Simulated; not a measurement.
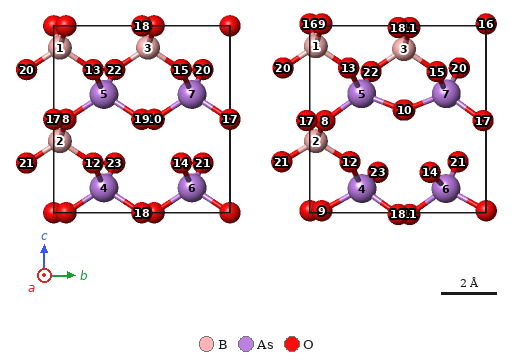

Two geometries of a defect cell of composition B₃As₄O₁₆, drawn at one scale. One is the start of a relaxation, the other its converged end. A ball-and-stick model of the cell of the calculation (origin shifted), seen along the a axis.

Computed with an electronic-structure code, DFT PBE, scalar-relativistic, plane waves, PAW. Set-up: plane-wave cutoff 420 eV; k-point mesh 4 × 4 × 4; occupations gaussian; smearing width 0.05 eV; no spin polarisation; atoms relaxed in a fixed cell; force threshold 0.02 eV/Å; at most 50 steps.

Which one is relaxed?

The right one is the relaxed one. Case: B vacancy after atom 2 has jumped, atoms relaxed. The largest moves, 0.47 Å, are those of O10, O14, O19 and O23. O19 goes along [3 2 3]. By element the largest moves are O 0.47 Å, As 0.10 Å, B 0.05 Å. The cell doesn't change. Near-neighbour distances that change, for instance: As4–O23 1.711 → 1.738 Å, B1–O13 1.480 → 1.458 Å, B2–O12 1.480 → 1.499 Å, As4–O12 1.711 → 1.729 Å. Bond angles that change, for instance: O8–As5–O19 115.5° → 125.1°, O13–As5–O19 106.5° → 100.1°, B2–O8–As5 127.2° → 132.4°. The energy falls by 0.790 eV per cell of the calculation in 8 accepted moves (10 points after the start). The largest force component goes from 0.76 to 0.0052 eV/Å. The line search rejected the trial steps at points 5, 9 of the run, counted from 0. The run took 3.6 min on 4 threads of Arm Neoverse V2 (shared host), peak memory 1.2 GiB.

Limits of the set-up: the cell has an odd number of electrons but was run without spin polarisation; the periodic images lie only 6.5 Å apart, so the values are limited by the cell's size.
